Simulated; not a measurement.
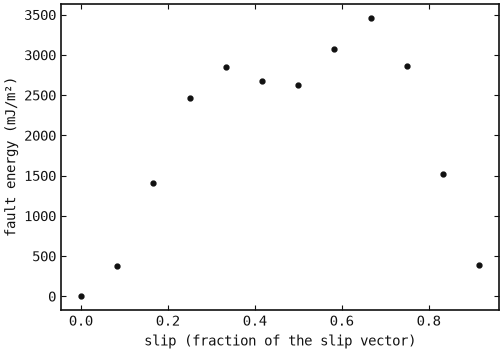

Plotted: fault energy against slip for AlGaN₂, space group P3m1 (No. 156).

Structure:
```
CELL_PARAMETERS angstrom
-3.14528 0.00000 0.00000
-1.57264 -2.72389 0.00000
0.00000 0.00000 10.19379
ATOMIC_POSITIONS crystal
Al 0.00000 0.00000 0.34738
Al 0.00000 0.00000 0.84738
Ga 0.66667 0.66667 0.09634
Ga 0.66667 0.66667 0.59634
N 0.66667 0.66667 0.90365
N 0.66667 0.66667 0.40365
N 0.00000 0.00000 0.16183
N 0.00000 0.00000 0.66183
```

Method: rigid slide of a crystal across a plane by tilting cell vector c, one fault a cell, unrelaxed, by plane-wave density functional theory with PAW datasets, free energies less that of the undisturbed cell; scalar-relativistic. Level: r2SCAN, no spin polarisation.

```json
{"setting": "wave cutoff", "value": "500 eV"}
{"setting": "k mesh", "value": "8×8×3"}
{"setting": "occupations", "value": "Gaussian"}
{"setting": "smearing width", "value": "0.05 eV"}
{"setting": "k shift", "value": "(0, 0, 0) (mesh steps)"}
{"setting": "start", "value": "as given"}
{"setting": "height of the cut", "value": "0 (fraction of cell vector c)"}
{"setting": "slip vector", "value": "(1, 1) (multiples of cell vectors a and b)"}
```

From this curve and the settings, what does the calculation give for the shear traction and gap on the k mesh at the same points?

The shear traction goes from 0.00 GPa at slip 0.0000 to −17.39 GPa at 0.9167, not monotonically, with a high of 26.23 GPa at 0.1667 and a low of −30.39 GPa at 0.8333. The gap on the k mesh stays open and runs from 3.375 eV at slip 0.0000 to 3.242 eV at 0.9167, with its least value, 2.228 eV, at 0.6667.

```tsv
slip (fraction of the slip vector)	shear traction (GPa)	gap on the k mesh (eV)
0.0000	0.00	3.375
0.0833	16.52	3.295
0.1667	26.23	3.104
0.2500	17.53	2.746
0.3333	0.01	2.639
0.4167	-4.98	2.741
0.5000	4.58	2.722
0.5833	12.82	2.415
0.6667	-0.01	2.228
0.7500	-24.92	2.455
0.8333	-30.39	2.911
0.9167	-17.39	3.242
```

Limits of the calculation: odd k mesh can miss points on the zone edge; reference crystal is not relaxed.

Timing: 12 of the runs behind this (r2SCAN single point; inputs of 8 atoms) took 8.9 to 23 s of wall time each (median 20 s), on 2 threads of Arm Neoverse V1. Launch command: `dft run input.yaml --threads 2 --pin off --max-ram 5120MiB --backend cpu --events-out ev --progress --plain --runs-dir out`. The hosts were shared with other jobs. The program was a development build.
